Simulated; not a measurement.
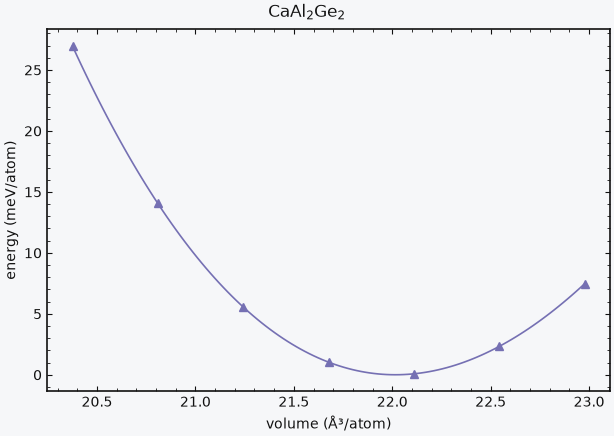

The figure shows the energy against volume for CaAl₂Ge₂, space group P-3m1 (No. 164).

Structure:
```yaml
crystal:
  lattice:
    - [4.17590, 0.00000, 0.00000]
    - [-2.08795, 3.61644, 0.00000]
    - [0.00000, 0.00000, 7.17670]
  atoms:
    - { symbol: Ge, position: [0.66667, 0.33333, 0.73783] }
    - { symbol: Ge, position: [0.33333, 0.66667, 0.26217] }
    - { symbol: Ca, position: [0.00000, 0.00000, 0.00000] }
    - { symbol: Al, position: [0.66667, 0.33333, 0.37070] }
    - { symbol: Al, position: [0.33333, 0.66667, 0.62930] }
```

How it was computed, with an electronic-structure code: plane-wave DFT, no spin polarisation; energies at scaled volumes of the given cell, shape and fractions fixed, counted from the fit's minimum, third-order Birch-Murnaghan fit. Level: PBE.

- k mesh: 7×7×4
- occupations: Fermi–Dirac
- smearing width: 0.05 eV
- potentials: built-in PAW
- wave cutoff: 420 eV
- density cutoff: 1680 eV

This calculation gives: equilibrium volume 22.02 Å³/atom and bulk modulus 61.5 GPa.

Now Ca is replaced by La on all its sites, which gives LaAl₂Ge₂ in the same structure. Predict the effect.

The equilibrium volume rises from 22.02 to 22.82 Å³/atom (+3.6 %) and the bulk modulus rises from 61.5 to 69.0 GPa (+12 %).

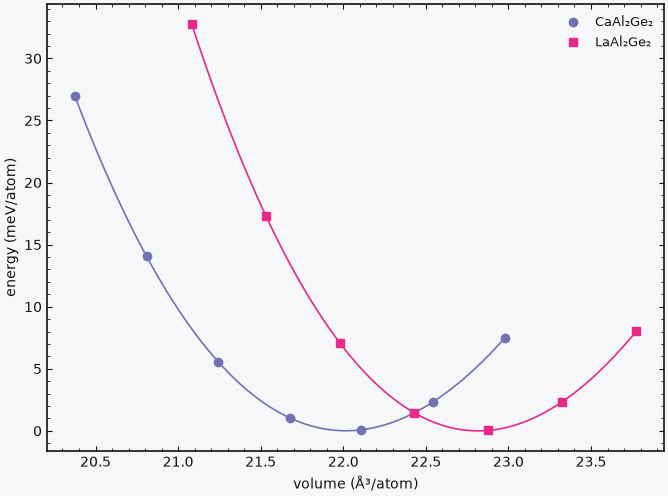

The two results together.

For both, limits of the calculation: shape and atomic fractions are frozen while scaling, which makes layered, chain and framework solids too stiff.

V0 and the bulk modulus come from third-order Birch–Murnaghan fits.

Time and hardware: of two timed runs behind this (PBE equation of state; inputs of 5 atoms), the shorter took 21 s of wall time and the longer 25 s, on 2 threads of Arm Neoverse V1. The hosts were shared, and the program was a development build.
